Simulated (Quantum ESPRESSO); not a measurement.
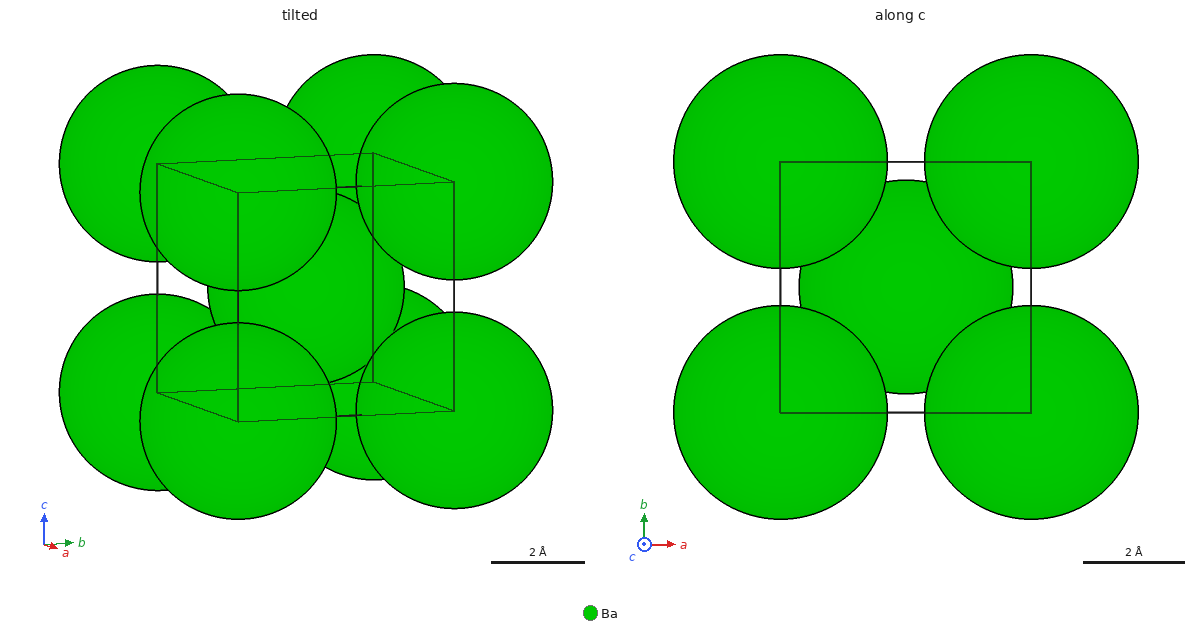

Ba, body-centred cubic (W type), space group Im-3m (No. 229), a = 5.013 Å, b = 5.013 Å, c = 5.013 Å, α = 90.00°, β = 90.00°, γ = 90.00°. Crystal structure, space-filling style, seen slightly off an axis and along the c axis. Atoms at the boundary of the conventional unit cell (the box) are drawn once for each face, edge or corner they touch. This one geometry was run with seven functionals. The cell is a measured structure from the Crystallography Open Database.

Alike in all runs: Quantum ESPRESSO 7.5; potentials SG15 PBE 1.2; cutoff 599 eV; k mesh 8 × 8 × 8 on the run's cell of 1 atom; occupations fermi-dirac, width 0.05 eV; no spin polarisation; no spin-orbit coupling. All runs are metallic.

| level | pressure (GPa) |
| --- | --- |
| PBE | 0.0 |
| RPBE | 0.7 |
| PBEsol | -0.7 |
| WC | -0.7 |
| AM05 | ? |
| PW91 | -0.1 |
| LDA | -1.3 |

**What does AM05 give?**

Pressure -0.3 GPa. That is between PBEsol and PW91 in pressure.

**Order the levels by the equilibrium volume that these pressures point to, smallest first.**

LDA (-1.3 GPa), WC and PBEsol (-0.7 GPa), AM05 (-0.3 GPa), PW91 (-0.1 GPa), PBE (0.0 GPa), RPBE (0.7 GPa). A higher pressure at one volume points to a larger equilibrium volume, as long as the bulk moduli are alike; rows a few tenths of a GPa apart can't be told apart.

Caveat: rows whose functional differs from that of their potentials carry a shift in pressure and volume, which can reorder them.

Wall-clock times: AM05 band structure, 50 s; LDA band structure, 50 s; WC band structure, 50 s; PBEsol band structure, 50 s; PW91 band structure, 50 s; PBE band structure, 51 s; RPBE band structure, 53 s. They ran on one thread of Arm Neoverse V1. The times give a sense of scale, and aren't a controlled comparison. The hosts were shared, so the times are rough.
